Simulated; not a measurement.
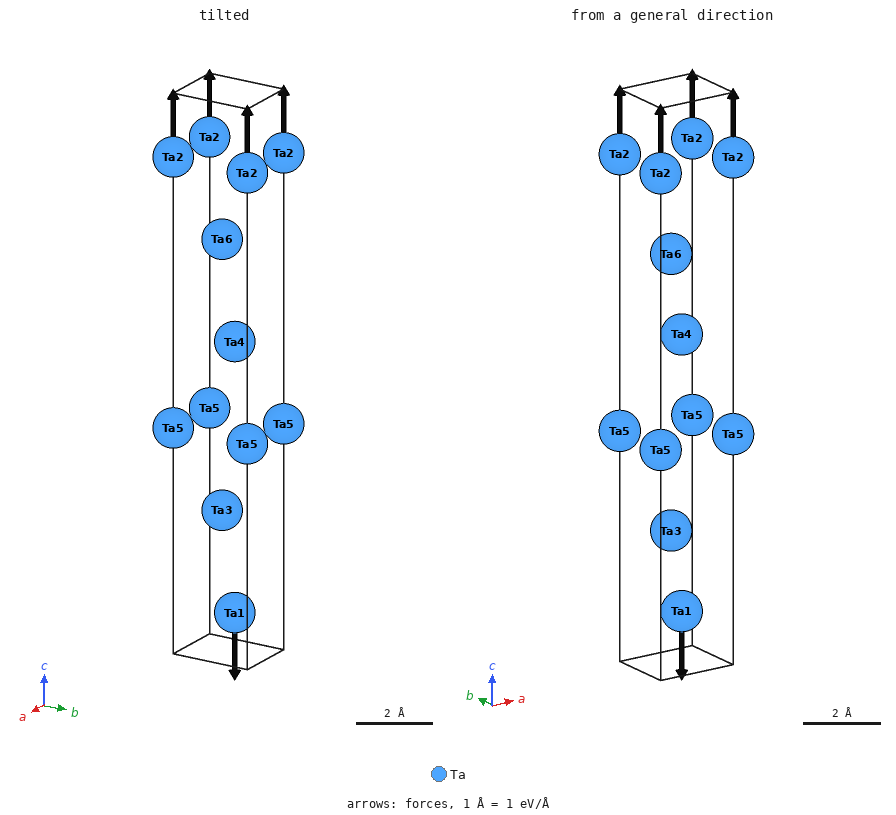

Crystal structure, spheres-only style, seen slightly off an axis and from a general direction. The simulation cell is outlined; an atom on or near a face, edge or corner is repeated at each equivalent position. The arrows are the computed forces on the atoms.

System: Ta. Electronic-structure method: DFT PBEsol, scalar-relativistic, plane waves, PAW. Parameters: a 420 eV plane-wave basis, an 18×18×4 grid in reciprocal space, Gaussian smearing of 0.15 eV, no spin polarisation.

Q: Judging by the arrows, is the geometry relaxed?

A: No. The atoms still feel forces of up to about 1.3 eV/Å, far above a usual threshold of 0.01 to 0.03 eV/Å.

Q: Which atom feels the largest force?

A: Ta1 and Ta2, about 1.3 eV/Å.

Origin of the cell: a structure as deposited in the Crystallography Open Database. The crystal was then opened or pressed together across a cut. It was the input of a calculation with the program.

The PBEsol single point behind this (6 atoms in its input) took 11 s on 2 threads of Intel Xeon 6975P-C (Granite Rapids), with a peak memory of 0.78 GiB. The host was shared, so the time is rough. The program was a development build.
